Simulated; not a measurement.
Si$_{23}$NiC$_{24}$: several calculations on one system

Part 1: Relaxation

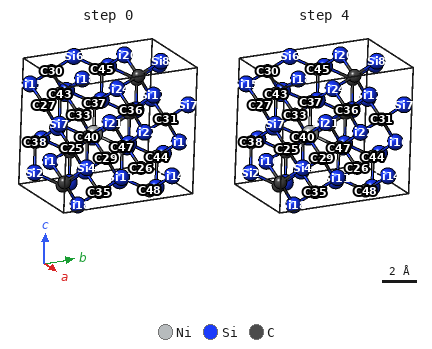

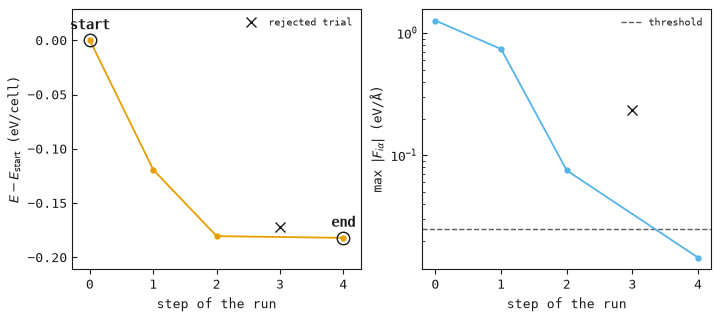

First and last geometry of a relaxation of a defect cell of composition Si$_{23}$NiC$_{24}$, with the history of the run. A ball-and-stick model of the cell of the calculation, seen slightly off an axis.

Case: Ni on a Si site (b), charge +0, atoms relaxed at the host's cell.

Level of theory: DFT PBE, scalar-relativistic, plane waves, PAW. Settings: plane-wave cutoff 420 eV; k-point mesh 2 × 2 × 2; occupations gaussian; smearing width 0.01 eV; mesh shifted by (0.5, 0.5, 0.5); collinear spin; atoms relaxed in a fixed cell; force threshold 0.025 eV/Å; at most 45 steps.

Q: What do the curves and the structures tell?

A: It converged. Over 3 accepted moves (4 points after the start) the energy falls by 0.182 eV per cell of the calculation. The largest force component goes from 1.3 to 0.015 eV/Å. The line search rejected the trial step at point 3 of the run, counted from 0. The largest moves, 0.076 Å, are those of C atoms. By element the largest moves are C 0.076 Å, Si 0.016 Å, Ni 0.015 Å. The cell stays as it was. Among the contacts that change: C–Ni 1.893 → 1.962 Å, C–Ni 1.907 → 1.970 Å, C–Si 1.893 → 1.870 Å, C–Si 1.907 → 1.893 Å. Bond angles that change, for instance: Ni–C–Si 109.4° → 106.4°, Si–C–Si 109.5° → 112.3°, C–Si–C 109.5° → 107.2°.

```tsv
step	E − E(0), meV/atom	largest force component, eV/Å	note
0	0.00	1.2624	
1	-2.48	0.7391	
2	-3.76	0.0752	
3	-3.59	0.2357	rejected
4	-3.79	0.0146
```

Limits of the set-up: the periodic images lie only 8.0 Å apart, so the values are limited by the cell's size.

Part 2: Relaxation

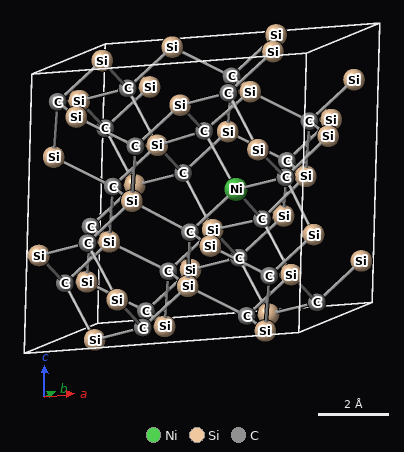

A defect cell of composition Si23NiC24 (cell charge −1), before the relaxation. A ball-and-stick model of the cell of the calculation, seen slightly off an axis.

Case: Ni on a Si site (b), charge -1, atoms relaxed at the host's cell.

Level of theory: DFT PBE, scalar-relativistic, plane waves, PAW.

Settings: plane-wave cutoff 420 eV; k-point mesh 2 × 2 × 2; occupations gaussian; smearing width 0.01 eV; mesh shifted by (0.5, 0.5, 0.5); collinear spin; atoms relaxed in a fixed cell; force threshold 0.025 eV/Å; at most 45 steps.

```xyz
48
Lattice="-6.1839 0.0000 -5.0743 3.0919 5.3554 -5.0743 3.0919 -5.3554 -5.0743" Properties=species:S:1:pos:R:3 pbc="T T T"
Ni   -1.5460   -0.8926   -7.6285
Si   -1.5460   -0.8926   -2.5440
Si   -0.0050   -3.5743   -7.6093
Si   -4.6389   -0.8863   -7.6093
Si    0.0060    1.7828   -7.6093
Si    3.0903   -3.5673   -7.6163
Si    0.0027    1.7783  -12.6820
Si   -1.5478    4.4599   -7.6163
Si    1.5505   -0.8868   -7.6077
Si    3.0953    1.7850   -7.6163
Si   -3.0992    1.7862   -7.6077
Si   -1.5460   -0.8926  -12.6838
Si    0.0096   -1.7898   -5.0880
Si    3.0881    3.5700   -5.0756
Si    4.6401    0.8894  -10.1498
Si   -0.0088    3.5643  -10.1623
Si    1.5457    0.8947   -5.0757
Si   -4.6396    0.8913   -5.0757
Si    1.5480    0.8918  -10.1500
Si    3.0936   -1.7816  -10.1498
Si   -3.0914   -1.7875  -10.1460
Si   -1.5483    0.8933  -10.1460
Si   -1.5468    0.9032   -5.0880
Si    0.0018   -1.7835  -10.1460
C    -1.5460   -0.8926   -5.6584
C     1.5460    4.4628   -5.7107
C     0.0038   -3.5762   -5.7058
C    -4.6449   -0.8929   -5.7058
C     0.0032    1.7914   -5.7058
C     3.0919   -3.5727   -5.7080
C     0.0001    1.7779  -10.7789
C     1.5481   -0.8914  -10.7823
C     1.5522   -0.8888   -5.7046
C     3.0899    1.7864   -5.7080
C    -3.0983    1.7887   -5.7046
C    -1.5460   -0.8926  -10.7754
C     0.0659   -1.8206   -8.2547
C    -0.0047   -1.7863   -3.1729
C    -1.5426    0.8890   -3.1729
C    -3.1556   -1.8245   -8.2547
C     1.5506    0.8943   -8.2434
C     1.5422    0.8957   -3.1691
C    -1.5468   -4.4677   -8.2434
C     0.0014    3.5749   -8.2472
C     3.0994   -1.7831   -8.2433
C     4.6359    0.8850   -8.2433
C    -1.5482    0.9673   -8.2547
C    -3.0975    3.5757   -8.2433
```

### What does the optimiser find from here?

Over 3 geometry steps the energy falls by 88.2 meV per cell of the calculation. Largest force component: 0.67 eV/Å at the start, 0.019 eV/Å at the end. The largest move is that of C25, 0.046 Å along [−1 −1 −1]. Largest moves by element: C 0.046 Å, Ni 0.028 Å, Si 0.023 Å. The lattice vectors keep their values. Near-neighbour distances that change, for instance: Si13–C25 1.884 → 1.857 Å, Ni1–C37 1.962 → 1.988 Å, Si21–C40 1.893 → 1.868 Å, Ni1–C25 1.970 → 1.988 Å.

History of the run:

| step | E − E(0), meV/atom | largest force component, eV/Å |
| --- | --- | --- |
| 0 | 0.00 | 0.6722 |
| 1 | -1.43 | 0.3631 |
| 2 | -1.83 | 0.0441 |
| 3 | -1.84 | 0.0185 |

Limits of the set-up: the periodic images lie only 8.0 Å apart, so the values are limited by the cell's size; the cell is charged, on a uniform background, and energies carry no finite-size correction.

Part 3: Defect

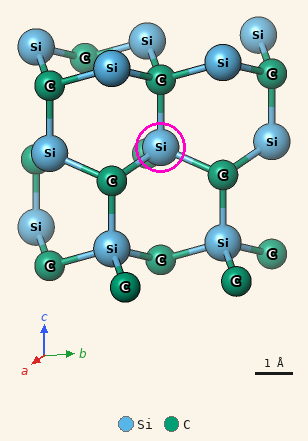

Perfect SiC. Style: ball-and-stick. Shown: the atoms within 4.6 Å of one point, in a slice 4.2 Å thick across the line of sight, slightly off an axis.

These are results of an electronic-structure code, DFT PBE, scalar-relativistic, plane waves, PAW, not measurements. (plane-wave cutoff 420 eV; k-point mesh 2 × 2 × 2; occupations gaussian; smearing width 0.01 eV; mesh shifted by (0.5, 0.5, 0.5); collinear spin) The cell is small and the k-mesh coarse, so the numbers are rough. A uniform background neutralises the charged cell. The axes drawn are those of the host's conventional cell.

A silicon atom is replaced by nickel at the ringed place, in charge state +1. The supercell has 48 sites, and the atoms are relaxed at the host's cell.

How do the neighbours respond?

In the host the Si atom has 4 C at 1.89 to 1.91 Å; the Ni atom ends with 4 C at 1.93 to 1.95 Å. Of the host's atoms, a carbon atom moves furthest from its site, by 0.05 Å. The cell's net moment is 1.00 μB.

The relaxed defect, seen from the same direction:

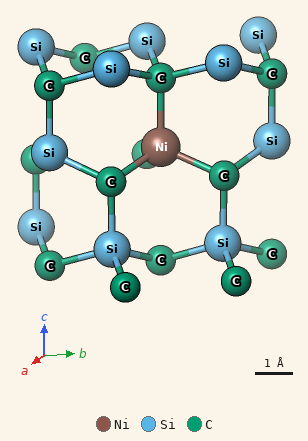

Wall times with 48 atoms in the input, where recorded: PBE single point, 2.6 s on 4 threads of AMD EPYC 9R14 (Zen 4); PBE relaxation (3 runs), 45 to 53 s each on 4 threads (processor not recorded). Launch command: `dft run input.yaml --threads 4 --pin off --max-ram 6144MiB --backend cpu --events-out ev --progress --plain --runs-dir out`. Each time covers all that its run computed. Some machines were shared, and the program was a development build.
